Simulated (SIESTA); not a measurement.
## MoPt: 7 runs along one coordinate

System: MoPt (P-6m2, 2 atoms in the cell).
Method: Kohn-Sham DFT of a periodic cell, PBEsol, PseudoDojo 0.4 standard, converted to PSML, no spin polarisation (SIESTA 5.4.2).

The 7 runs differ only in the geometry, by an even scaling of the cell at fixed fractional positions. The structure derives from a Materials Project entry.

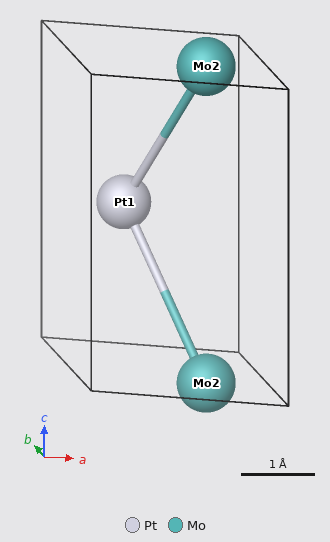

Figure 1. The structure of run 4 (ball-and-stick view of the cell of the calculation, seen slightly off an axis; atoms are numbered from 1 in the order of the input). An atom can appear more than once, as a periodic image.

### Input of run 4
```
SystemName                      MoPt
SystemLabel                     MoPt
NumberOfSpecies                 2
NumberOfAtoms                   2
%block ChemicalSpeciesLabel
  1  78 Pt
  2  42 Mo
%endblock ChemicalSpeciesLabel

LatticeConstant                 1.0 Ang
%block LatticeVectors
     2.8214747274     0.0000000000     0.0000000000
    -1.4107373637     2.4434687900     0.0000000000
     0.0000000000     0.0000000000     4.5270880000
%endblock LatticeVectors
AtomicCoordinatesFormat         Fractional
%block AtomicCoordinatesAndAtomicSpecies
     0.3333333333     0.6666666667     0.5000000000  1  Pt
     0.6666666667     0.3333333333     0.0000000000  2  Mo
%endblock AtomicCoordinatesAndAtomicSpecies

%block kgrid.MonkhorstPack
   11   0   0  0.0
    0  11   0  0.0
    0   0   6  0.0
%endblock kgrid.MonkhorstPack
XC.Functional                   GGA
XC.Authors                      PBEsol
PAO.BasisSize                   DZP
PAO.EnergyShift                 0.003 Ry
Mesh.Cutoff                     800 Ry
OccupationFunction              FD
ElectronicTemperature           0.05 eV
MaxSCFIterations                120
SCF.MustConverge                false
SCF.Mixer.Method                Pulay
SCF.Mixer.Weight                0.25
SCF.Mixer.History               8
SCF.DM.Tolerance                5.0e-05
SCF.H.Tolerance                 1.0e-03 eV
WriteForces                     true
Charge.Mulliken                 end
Charge.Hirshfeld                end
Charge.Voronoi                  end
SaveRho                         true
SaveElectrostaticPotential      true
%block PAO.Basis
  Pt 5
  n=5 0 2
    2.732 0.000
  n=6 0 2
    7.268 0.000
  n=5 1 2
    3.260 0.000
  n=6 1 1
    7.268
  n=5 2 2
    5.669 0.000
  Mo 5
  n=4 0 2
    3.234 0.000
  n=5 0 2
    8.897 0.000
  n=4 1 2
    3.729 0.000
  n=5 1 1
    8.897
  n=4 2 2
    6.735 0.000
%endblock PAO.Basis
```

Command:
```bash
siesta < MoPt.fdf > MoPt.out 2>&1
```

Run 6 has the same physical settings and fractional positions; its lattice vectors (Å) are:
```
   2.858604    0.000000    0.000000
  -1.429302    2.475623    0.000000
   0.000000    0.000000    4.586662
```

### Results, with one run withheld

| run | volume per atom (Å³) | free energy per atom, from the lowest run given (meV) | pressure (GPa) |
| --- | --- | --- | --- |
| 1 | 14.669 | 13.23 | 10.35 |
| 2 | 14.981 | 0.12 | 3.29 |
| 3 | 15.293 | 0.00 | −3.00 |
| 4 | 15.605 | 11.40 | −8.55 |
| 5 | 15.917 | 32.99 | −13.45 |
| 6 | 16.230 | ? | ? |
| 7 | 16.542 | 101.85 | −21.53 |

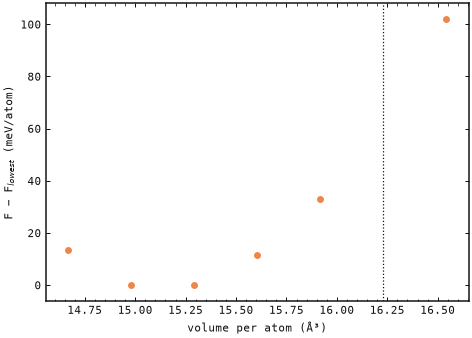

Figure 2. Free energy per atom of the runs given; the dotted line marks run 6.

What should run 6 give?

A cubic polynomial in V^(−2/3) (the Birch–Murnaghan form), fitted to the 6 runs given, misses them by at most 0.02 meV per atom. With x = V^(−2/3) − 0.16099 Å⁻², it reads F = 5.6067 − 5812.7 x + 1.182e+06 x² + 4.2943e+06 x³ (meV per atom). At run 6 it gives 63.53 meV per atom, and the run itself gives 63.47. The slope of the fit gives a pressure −dF/dV of −17.75 GPa there, and the run prints −17.76 GPa. The fit has its minimum at 15.138 Å³ per atom, where V d²F/dV² gives 305 GPa. Cell shape and fractional positions are held, so this is the stiffness under even scaling; the relaxed bulk modulus wasn't computed.

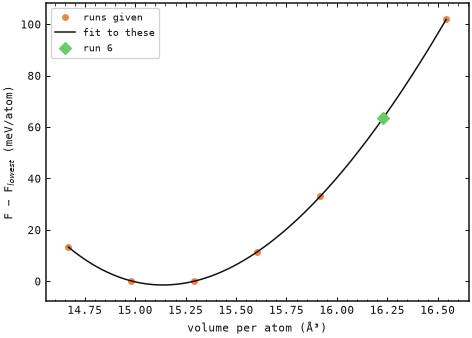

Figure 3. The fit and the withheld run.

### Some lines of the output (run 6)
```
[...]
outcell: Cell volume (Ang**3)        :     32.4590
stepf: Fermi-Dirac step function
siesta: Etot    =     -5455.051103
siesta: FreeEng =     -5455.063115
        iscf     Eharris(eV)        E_KS(eV)     FreeEng(eV)     dDmax    Ef(eV) dHmax(eV)
siesta: E_KS(eV) =            -5464.4017
siesta: E_KS - E_eggbox =     -5464.4017
siesta: Etot    =     -5464.401651
siesta: FreeEng =     -5464.412976
siesta:         Fermi =      -4.228785
siesta: Cell volume =         32.459008 Ang**3
    Orbital volume contribution        =           2.573515 eV
```

Notes: Points of doubt noted for this run: mulliken charges of long orbitals. Spin–orbit coupling is left out, which matters for Pt. With a small basis of atomic orbitals these values can differ much from converged plane-wave results.

Cost: 7 timed runs behind this (PBEsol single point; inputs of 2 atoms) took 2.1 to 2.5 min of wall time each (median 2.4 min), on one thread of Intel Xeon Platinum 8259CL (Skylake/Cascade Lake). Launch command of the longest: `siesta MoPt.fdf > MoPt.out 2>&1`. The hosts were shared with other jobs, which can slow a run.
